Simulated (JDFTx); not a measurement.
## KNiF$_{3}$: geometry relaxation (part 1 of 3)

KNiF$_{3}$ (Pm-3m, 5 atoms in the cell), computed with Kohn-Sham DFT of a periodic cell, LDA, PseudoDojo-SR-LDA-0.4.1-standard, spin-polarised (JDFTx 1.7.0 (patched build)).

The structure derives from an entry of the Crystallography Open Database.

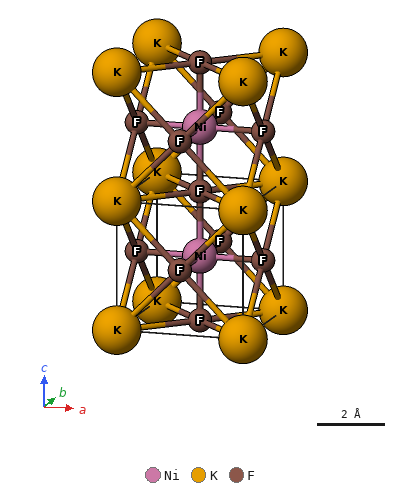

The structure as given in the input (ball-and-stick view of the cell of the calculation, repeated 1 × 1 × 2, seen slightly off an axis).

**The input**
```
lattice Cubic 7.5589044985
coords-type Lattice
ion Ni     0.5000000000     0.5000000000     0.5000000000 1
ion K      0.0000000000     0.0000000000     0.0000000000 1
ion F      0.5000000000     0.0000000000     0.5000000000 1
ion F      0.0000000000     0.5000000000     0.5000000000 1
ion F      0.5000000000     0.5000000000     0.0000000000 1

ion-species pseudo/Ni.upf
ion-species pseudo/K.upf
ion-species pseudo/F.upf
elec-cutoff 49 392
elec-ex-corr lda-PW
kpoint-folding 3 3 3
elec-smearing Fermi 0.0018374661
elec-n-bands 33
spintype z-spin
initial-magnetic-moments Ni 1
elec-initial-magnetization 1 no
electronic-SCF nIterations 100 energyDiffThreshold 1e-09
electronic-minimize nIterations 30 energyDiffThreshold 1e-7
forces-output-coords Cartesian
lattice-minimize nIterations 40 energyDiffThreshold 1e-6

dump-name run.$VAR
dump End Ecomponents EigStats BandEigs Kpoints Forces Stress ElecDensity Dtot
```

Command:
```bash
jdftx -c 2 -i KNiF3.in -o KNiF3.out
```

**The program's output**
```
*************** JDFTx 1.7.0 (patched build) ***************

Input parsed successfully to the following command list (including defaults):
[... the input with its defaults ...]

---------- Setting up symmetries ----------

Found 48 point-group symmetries of the bravais lattice
Found 48 space-group symmetries with basis
Applied RMS atom displacement 0 bohrs to make symmetries exact.

---------- Initializing the Grid ----------
R =
[       7.5589            0            0  ]
[            0       7.5589            0  ]
[            0            0       7.5589  ]
unit cell volume = 431.893
G =
[    0.83123          0          0  ]
[          0    0.83123          0  ]
[          0          0    0.83123  ]
Minimum fftbox size, Smin = [  68  68  68  ]
Chosen fftbox size, S = [  70  70  70  ]

---------- Initializing tighter grid for wavefunction operations ----------
R =
[       7.5589            0            0  ]
[            0       7.5589            0  ]
[            0            0       7.5589  ]
unit cell volume = 431.893
G =
[    0.83123          0          0  ]
[          0    0.83123          0  ]
[          0          0    0.83123  ]
Minimum fftbox size, Smin = [  48  48  48  ]
Chosen fftbox size, S = [  48  48  48  ]

---------- Exchange Correlation functional ----------
Initalized Slater LDA exchange.
Initalized Perdew-Wang LDA correlation.

---------- Setting up pseudopotentials ----------
Width of ionic core gaussian charges (only for fluid interactions / plotting) set to 0

Reading pseudopotential file 'pseudo/Ni.upf':
  'Ni' pseudopotential, 'SLA  PW   NOGX NOGC' functional
  Generated using ONCVPSP code by D. R. Hamann
  18 valence electrons, 4 orbitals, 6 projectors, 1001 radial grid points, with lMax = 2
    3S    l: 0   occupation:  2.0   eigenvalue: -4.060835
    3P    l: 1   occupation:  6.0   eigenvalue: -2.618750
    3D    l: 2   occupation:  8.0   eigenvalue: -0.335900
    4S    l: 0   occupation:  2.0   eigenvalue: -0.215335
  Core radius for overlap checks: 1.60 bohrs.

Reading pseudopotential file 'pseudo/K.upf':
  'K' pseudopotential, 'SLA  PW   NOGX NOGC' functional
  Generated using ONCVPSP code by D. R. Hamann
  9 valence electrons, 3 orbitals, 6 projectors, 1001 radial grid points, with lMax = 2
    3S    l: 0   occupation:  2.0   eigenvalue: -1.292907
    3P    l: 1   occupation:  6.0   eigenvalue: -0.692317
    4S    l: 0   occupation:  1.0   eigenvalue: -0.089219
  WARNING: large normalization error in atomic orbital 2s (integral: 0.983987).
  Core radius for overlap checks: 1.56 bohrs.

Reading pseudopotential file 'pseudo/F.upf':
  'F' pseudopotential, 'SLA  PW   NOGX NOGC' functional
  Generated using ONCVPSP code by D. R. Hamann
  7 valence electrons, 2 orbitals, 5 projectors, 824 radial grid points, with lMax = 2
    2S    l: 0   occupation:  2.0   eigenvalue: -1.089583
    2P    l: 1   occupation:  5.0   eigenvalue: -0.415093
  Core radius for overlap checks: 1.56 bohrs.

Initialized 3 species with 5 total atoms.

Folded 1 k-points by 3x3x3 to 27 k-points.

---------- Setting up k-points, bands, fillings ----------
Reduced to 4 k-points under symmetry.
Computing the number of bands and number of electrons
Calculating initial fillings.
nElectrons:  48.000000   nBands: 33   nStates: 8

----- Setting up reduced wavefunction bases (one per k-point) -----
average nbasis = 7076.407 , ideal nbasis = 7075.623

---------- Setting up ewald sum ----------
Optimum gaussian width for ewald sums = 2.306078 bohr.
Real space sum over 729 unit cells with max indices [  4  4  4  ]
Reciprocal space sum over 2197 terms with max indices [  6  6  6  ]

---------- Allocating electronic variables ----------
Initializing wave functions:  linear combination of atomic orbitals
Note: number of bands (33) exceeds available atomic orbitals (27)
Ni (M=1) pseudo-atom majority spin occupations:   s ( 1 0.5 )  p ( 3 )  d ( 5 )
Ni (M=1) pseudo-atom minority spin occupations:   s ( 1 0 )  p ( 3 )  d ( 4.5 )
K pseudo-atom occupations:   s ( 2 1 )  p ( 6 )
F pseudo-atom occupations:   s ( 2 )  p ( 5 )
	FillingsUpdate:  mu: +0.750413434  nElectrons: 48.000000  magneticMoment: [ Abs: 0.50513  Tot: +0.35694 ]
LCAOMinimize: Iter:   0  F: -260.4398452024089465  |grad|_K:  2.460e-02  alpha:  1.000e+00
	FillingsUpdate:  mu: +0.755576859  nElectrons: 48.000000  magneticMoment: [ Abs: 0.34154  Tot: +0.21005 ]
LCAOMinimize: Iter:   1  F: -261.1147663434034598  |grad|_K:  2.744e-02  alpha:  1.093e-01  linmin: -1.802e-02  cgtest:  7.277e-01
	FillingsUpdate:  mu: +0.774309835  nElectrons: 48.000000  magneticMoment: [ Abs: 0.49517  Tot: +0.47630 ]
[... 36 lines of inner loops ...]
LCAOMinimize: Iter:  14  F: -264.7128547849832785  |grad|_K:  3.611e-06  alpha:  9.923e-01  linmin:  2.032e-04  cgtest:  1.963e-01
	FillingsUpdate:  mu: +0.315693441  nElectrons: 48.000000  magneticMoment: [ Abs: 0.05881  Tot: -0.02534 ]
LCAOMinimize: Iter:  15  F: -264.7128548114587261  |grad|_K:  1.926e-06  alpha:  4.664e-01  linmin:  3.738e-05  cgtest: -2.763e-03
LCAOMinimize: Converged (|Delta F|<1.000000e-06 for 2 iters).

--------- Lattice Minimization ---------

-------- Electronic minimization -----------
Will mix electronic density at each iteration.
	FillingsUpdate:  mu: +0.315693441  nElectrons: 48.000000  magneticMoment: [ Abs: 0.05881  Tot: -0.02534 ]
	FillingsUpdate:  mu: +0.312299020  nElectrons: 48.000000  magneticMoment: [ Abs: 0.05881  Tot: -0.02534 ]
SCF: Cycle:  0   F: -264.776873692702623   dF: -6.402e-02   |Residual|: 3.229e-01   |deigs|: 1.063e-01
	FillingsUpdate:  mu: +0.261958336  nElectrons: 48.000000  magneticMoment: [ Abs: 0.03058  Tot: -0.01990 ]
SCF: Cycle:  1   F: -264.837829336848131   dF: -6.096e-02   |Residual|: 4.586e-02   |deigs|: 4.439e-02
	FillingsUpdate:  mu: +0.250078809  nElectrons: 48.000000  magneticMoment: [ Abs: 0.01990  Tot: -0.01685 ]
SCF: Cycle:  2   F: -264.839233656265037   dF: -1.404e-03   |Residual|: 3.117e-02   |deigs|: 1.060e-02
	FillingsUpdate:  mu: +0.255896773  nElectrons: 48.000000  magneticMoment: [ Abs: 0.01650  Tot: -0.01468 ]
SCF: Cycle:  3   F: -264.840076507294611   dF: -8.429e-04   |Residual|: 1.383e-02   |deigs|: 5.168e-03
	FillingsUpdate:  mu: +0.261423149  nElectrons: 48.000000  magneticMoment: [ Abs: 0.00931  Tot: -0.00835 ]
SCF: Cycle:  4   F: -264.840064988508743   dF: +1.152e-05   |Residual|: 1.217e-02   |deigs|: 4.142e-03
	FillingsUpdate:  mu: +0.259315433  nElectrons: 48.000000  magneticMoment: [ Abs: 0.00739  Tot: -0.00683 ]
SCF: Cycle:  5   F: -264.840147208078349   dF: -8.222e-05   |Residual|: 4.166e-03   |deigs|: 1.635e-03
	FillingsUpdate:  mu: +0.258399751  nElectrons: 48.000000  magneticMoment: [ Abs: 0.00454  Tot: -0.00408 ]
SCF: Cycle:  6   F: -264.840159252306591   dF: -1.204e-05   |Residual|: 1.324e-03   |deigs|: 7.624e-04
	FillingsUpdate:  mu: +0.258592771  nElectrons: 48.000000  magneticMoment: [ Abs: 0.00347  Tot: -0.00315 ]
SCF: Cycle:  7   F: -264.840160949079916   dF: -1.697e-06   |Residual|: 9.122e-04   |deigs|: 2.173e-04
	FillingsUpdate:  mu: +0.258830155  nElectrons: 48.000000  magneticMoment: [ Abs: 0.00182  Tot: -0.00162 ]
SCF: Cycle:  8   F: -264.840161562298931   dF: -6.132e-07   |Residual|: 2.475e-04   |deigs|: 1.987e-04
	FillingsUpdate:  mu: +0.258887093  nElectrons: 48.000000  magneticMoment: [ Abs: 0.00111  Tot: -0.00102 ]
SCF: Cycle:  9   F: -264.840161665502308   dF: -1.032e-07   |Residual|: 1.394e-04   |deigs|: 8.390e-05
	FillingsUpdate:  mu: +0.258908817  nElectrons: 48.000000  magneticMoment: [ Abs: 0.00066  Tot: -0.00060 ]
SCF: Cycle: 10   F: -264.840161705364835   dF: -3.986e-08   |Residual|: 9.162e-05   |deigs|: 7.465e-05
	FillingsUpdate:  mu: +0.258924300  nElectrons: 48.000000  magneticMoment: [ Abs: 0.00017  Tot: -0.00015 ]
SCF: Cycle: 11   F: -264.840161721598463   dF: -1.623e-08   |Residual|: 3.382e-05   |deigs|: 3.903e-05
	FillingsUpdate:  mu: +0.258924539  nElectrons: 48.000000  magneticMoment: [ Abs: 0.00018  Tot: -0.00017 ]
SCF: Cycle: 12   F: -264.840161727205839   dF: -5.607e-09   |Residual|: 1.687e-05   |deigs|: 2.990e-05
	FillingsUpdate:  mu: +0.258929598  nElectrons: 48.000000  magneticMoment: [ Abs: 0.00008  Tot: -0.00005 ]
SCF: Cycle: 13   F: -264.840161729473039   dF: -2.267e-09   |Residual|: 2.147e-05   |deigs|: 2.653e-05
	FillingsUpdate:  mu: +0.258925805  nElectrons: 48.000000  magneticMoment: [ Abs: 0.00005  Tot: -0.00004 ]
SCF: Cycle: 14   F: -264.840161730781290   dF: -1.308e-09   |Residual|: 8.787e-06   |deigs|: 2.630e-05
	FillingsUpdate:  mu: +0.258924629  nElectrons: 48.000000  magneticMoment: [ Abs: 0.00002  Tot: -0.00001 ]
SCF: Cycle: 15   F: -264.840161731163164   dF: -3.819e-10   |Residual|: 1.308e-06   |deigs|: 1.171e-05
	FillingsUpdate:  mu: +0.258924374  nElectrons: 48.000000  magneticMoment: [ Abs: 0.00002  Tot: -0.00001 ]
SCF: Cycle: 16   F: -264.840161731325679   dF: -1.625e-10   |Residual|: 1.314e-06   |deigs|: 1.238e-05
SCF: Converged (|Delta E|<1.000000e-09 for 2 iters).

Setting wave functions to eigenvectors of Hamiltonian
# Lattice vectors:
R =
[       7.5589            0            0  ]
[            0       7.5589            0  ]
[            0            0       7.5589  ]
unit cell volume = 431.893

# Strain tensor in Cartesian coordinates:
[            0            0            0  ]
[            0            0            0  ]
[            0            0            0  ]

# Stress tensor in Cartesian coordinates [Eh/a0^3]:
[  0.000301622            0            0  ]
[            0  0.000301622            0  ]
[            0            0  0.000301622  ]

# Ionic positions in lattice coordinates:
ion Ni   0.500000000000000   0.500000000000000   0.500000000000000 1
ion K   0.000000000000000   0.000000000000000   0.000000000000000 1
ion F   0.500000000000000   0.000000000000000   0.500000000000000 1
ion F   0.000000000000000   0.500000000000000   0.500000000000000 1
ion F   0.500000000000000   0.500000000000000   0.000000000000000 1

# Forces in Cartesian coordinates:
force Ni  -0.000000000000000   0.000000000000000  -0.000000000000000 1
force K   0.000000000000000   0.000000000000000   0.000000000000000 1
force F   0.000000000000000  -0.000000000000000  -0.000000000000000 1
force F   0.000000000000000  -0.000000000000000   0.000000000000000 1
force F  -0.000000000000000  -0.000000000000000   0.000000000000000 1

# Energy components:
   Eewald =     -151.4766296590392756
       EH =       99.8158277434516492
     Eloc =     -283.1543525199479063
      Enl =      -30.7818219694854882
      Exc =      -43.5481595137927684
 Exc_core =        6.6105051529878143
       KE =      137.6950552879615941
-------------------------------------
     Etot =     -264.8395754778644005
       TS =        0.0005862534612910
-------------------------------------
        F =     -264.8401617313256793

LatticeMinimize: Iter:   0  F: -264.840161731325679  |grad|_K:  2.985e-02

#--- Lowdin population analysis ---
# oxidation-state Ni +1.141
# magnetic-moments Ni -0.000
# oxidation-state K +0.794
# magnetic-moments K +0.000
# oxidation-state F -0.591 -0.591 -0.591
# magnetic-moments F -0.000 -0.000 -0.000

-------- Electronic minimization -----------
Will mix electronic density at each iteration.
	FillingsUpdate:  mu: +0.258924374  nElectrons: 48.000000  magneticMoment: [ Abs: 0.00001  Tot: -0.00001 ]
	FillingsUpdate:  mu: +0.263547197  nElectrons: 48.000000  magneticMoment: [ Abs: 0.00001  Tot: -0.00001 ]
SCF: Cycle:  0   F: -264.841000123407355   dF: -2.737e-05   |Residual|: 5.122e-03   |deigs|: 2.523e-04
	FillingsUpdate:  mu: +0.262870082  nElectrons: 48.000000  magneticMoment: [ Abs: 0.00003  Tot: -0.00001 ]
SCF: Cycle:  1   F: -264.841022061451667   dF: -2.194e-05   |Residual|: 2.210e-03   |deigs|: 7.887e-04
	FillingsUpdate:  mu: +0.263250287  nElectrons: 48.000000  magneticMoment: [ Abs: 0.00002  Tot: -0.00001 ]
SCF: Cycle:  2   F: -264.841027029609904   dF: -4.968e-06   |Residual|: 2.868e-04   |deigs|: 3.118e-04
	FillingsUpdate:  mu: +0.263296723  nElectrons: 48.000000  magneticMoment: [ Abs: 0.00002  Tot: -0.00001 ]
SCF: Cycle:  3   F: -264.841027118692750   dF: -8.908e-08   |Residual|: 1.135e-04   |deigs|: 3.654e-05
	FillingsUpdate:  mu: +0.263266003  nElectrons: 48.000000  magneticMoment: [ Abs: 0.00001  Tot: -0.00001 ]
SCF: Cycle:  4   F: -264.841027146505496   dF: -2.781e-08   |Residual|: 7.427e-05   |deigs|: 2.199e-05
	FillingsUpdate:  mu: +0.263235136  nElectrons: 48.000000  magneticMoment: [ Abs: 0.00002  Tot: -0.00001 ]
SCF: Cycle:  5   F: -264.841027153832840   dF: -7.327e-09   |Residual|: 2.539e-05   |deigs|: 2.201e-05
	FillingsUpdate:  mu: +0.263231965  nElectrons: 48.000000  magneticMoment: [ Abs: 0.00001  Tot: -0.00000 ]
SCF: Cycle:  6   F: -264.841027154850508   dF: -1.018e-09   |Residual|: 5.890e-06   |deigs|: 2.461e-06
	FillingsUpdate:  mu: +0.263232918  nElectrons: 48.000000  magneticMoment: [ Abs: 0.00001  Tot: -0.00000 ]
SCF: Cycle:  7   F: -264.841027155163943   dF: -3.134e-10   |Residual|: 5.476e-06   |deigs|: 9.510e-07
	FillingsUpdate:  mu: +0.263231569  nElectrons: 48.000000  magneticMoment: [ Abs: 0.00000  Tot: -0.00000 ]
SCF: Cycle:  8   F: -264.841027155297809   dF: -1.339e-10   |Residual|: 3.908e-06   |deigs|: 1.061e-06
SCF: Converged (|Delta E|<1.000000e-09 for 2 iters).

Setting wave functions to eigenvectors of Hamiltonian
LatticeMinimize: 	Wolfe criterion not satisfied: alpha: 1  (E-E0)/|gdotd0|: -0.971286  gdotd/gdotd0: 0.93991 (taking cubic step)
```
